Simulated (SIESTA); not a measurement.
System: CsSnI₃ (space group Pm-3m).

Calculation (SIESTA 5.4.2): DFT in numerical atomic orbitals with pseudopotentials, no spin polarisation; energies at scaled volumes of the given cell, shape and fractions fixed, counted from the fit's minimum, third-order Birch-Murnaghan fit. All runs: no spin polarisation.

- occupations: Fermi–Dirac
- smearing width: 0.05 eV
- potentials: PseudoDojo 0.4 standard, converted to PSML, two zetas on semicore shells

Settings that differ: PBEsol: k mesh 4×4×4; PBE: k mesh 5×5×5.

Describe the result: the energy against volume, with one curve for each functional. The cases: PBEsol; PBE.

The fitted equilibrium volumes, smallest first, are PBEsol 47.109, PBE 49.711 Å³/atom. The fitted bulk moduli, smallest first, are PBE 16.1, PBEsol 17.9 GPa.

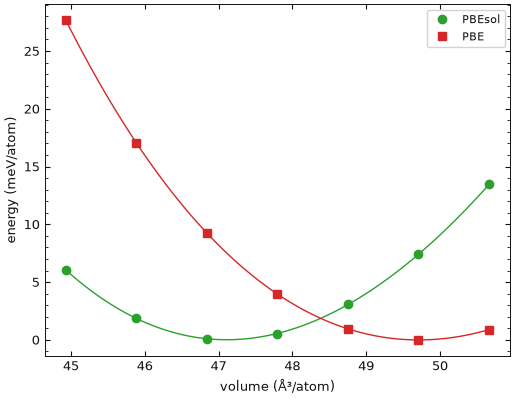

Limits of the calculation: mulliken charges of long orbitals.

Time and hardware: 16 timed runs behind this (inputs of 5 atoms) needed 53 s to 7.5 min of wall time each (median 60 s), on one thread of Arm Neoverse V1. The hosts were shared with other jobs.
